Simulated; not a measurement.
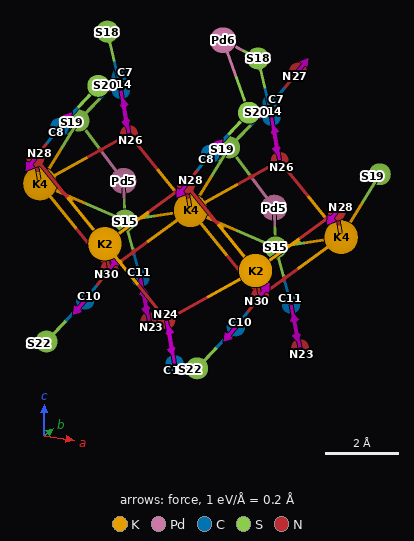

Starting geometry of crystalline K2PdC4S4N4 (set up in P2_1/c) with the computed forces as purple arrows. Style: ball-and-stick. Shown: the atoms within 5.8 Å of the atom that moves most (axes of the cell of the calculation), slightly off an axis.

Method: DFT, PBE, plane-wave PAW, default files, scalar-relativistic.

Input file:
```yaml
crystal:
  lattice:
    - [4.28, 0.0, 0.0]
    - [0.0, 12.9, 0.0]
    - [-1.5846074535, 0.0, 10.9964139254]
  atoms:
    - { symbol: K, position: [0.685, 0.8537, 0.5299] }
    - { symbol: K, position: [0.315, 0.3537, 0.9701] }
    - { symbol: K, position: [0.315, 0.1463, 0.4701] }
    - { symbol: K, position: [0.685, 0.6463, 0.0299] }
    - { symbol: Pd, position: [0.0, 0.0, 0.0] }
    - { symbol: Pd, position: [0.0, 0.5, 0.5] }
    - { symbol: C, position: [0.034, 0.9246, 0.2739] }
    - { symbol: C, position: [0.966, 0.4246, 0.2261] }
    - { symbol: C, position: [0.966, 0.0754, 0.7261] }
    - { symbol: C, position: [0.034, 0.5754, 0.7739] }
    - { symbol: C, position: [0.217, 0.8453, 0.7984] }
    - { symbol: C, position: [0.783, 0.3453, 0.7016] }
    - { symbol: C, position: [0.783, 0.1547, 0.2016] }
    - { symbol: C, position: [0.217, 0.6547, 0.2984] }
    - { symbol: S, position: [0.121, 0.8363, 0.9358] }
    - { symbol: S, position: [0.879, 0.3363, 0.5642] }
    - { symbol: S, position: [0.879, 0.1637, 0.0642] }
    - { symbol: S, position: [0.121, 0.6637, 0.4358] }
    - { symbol: S, position: [0.765, 0.9066, 0.1499] }
    - { symbol: S, position: [0.235, 0.4066, 0.3501] }
    - { symbol: S, position: [0.235, 0.0934, 0.8501] }
    - { symbol: S, position: [0.765, 0.5934, 0.6499] }
    - { symbol: "N", position: [0.274, 0.8497, 0.6922] }
    - { symbol: "N", position: [0.726, 0.3497, 0.8078] }
    - { symbol: "N", position: [0.726, 0.1503, 0.3078] }
    - { symbol: "N", position: [0.274, 0.6503, 0.1922] }
    - { symbol: "N", position: [0.202, 0.9359, 0.3637] }
    - { symbol: "N", position: [0.798, 0.4359, 0.1363] }
    - { symbol: "N", position: [0.798, 0.0641, 0.6363] }
    - { symbol: "N", position: [0.202, 0.5641, 0.8637] }
kpoints:
  mp_grid: { grid: [7, 3, 3] }
scf:
  occupations: { method: fermi_dirac, width: 0.02 }
hamiltonian:
  xc: pbe
  pseudopotentials: { kind: paw }
output:
  forces: true
  stress: true
  populations: true
  efg:
    quadrupole_moments_barn: { K: 0.0603, Pd: 0.66, S: -0.0694, "N": 0.02044 }
    contact_densities: true
relax:
  f_tol: 0.02
  max_steps: 60
```

Run as
```bash
dft run input.yaml --threads 1 --pin off --max-ram 3072MiB --backend cpu --events-out ev --progress --plain --runs-dir out
```

Question: Is this structure relaxed? If not, where do the atoms go?

Answer: It isn't relaxed: the largest force vector, on C atoms, is 5.64 eV/Å. The final displacements have little in common with the starting forces (cosine between the two patterns 0.20). Over 6 geometry steps the energy falls by 34.4 meV per atom. The largest force component goes from 5.4 to 0.02 eV/Å. The largest moves, 0.16 Å, are those of K1, K2, K3 and K4. K4 goes roughly along +a. Largest moves by element: K 0.16 Å, N 0.14 Å, S 0.10 Å, C 0.08 Å. Pd stays in place. The cell doesn't change. Among the contacts that change: K2–N28 3.255 → 3.046 Å, K2–N24 2.693 → 2.769 Å, K2–N28 (another image) 2.778 → 2.849 Å, K2–N30 2.972 → 2.907 Å. Bond angles that change, for instance: K4–N30–C10 93.4° → 98.1°, K2–N30–C10 120.4° → 116.7°, Pd5–S19–C7 101.2° → 104.7°. The space group stays P2_1/c (No. 14).

Run time: the run behind this (30 atoms in its input) took 13 min of wall time on one thread of Arm Neoverse V2. The host was shared, so the time is rough. The program was a development build.
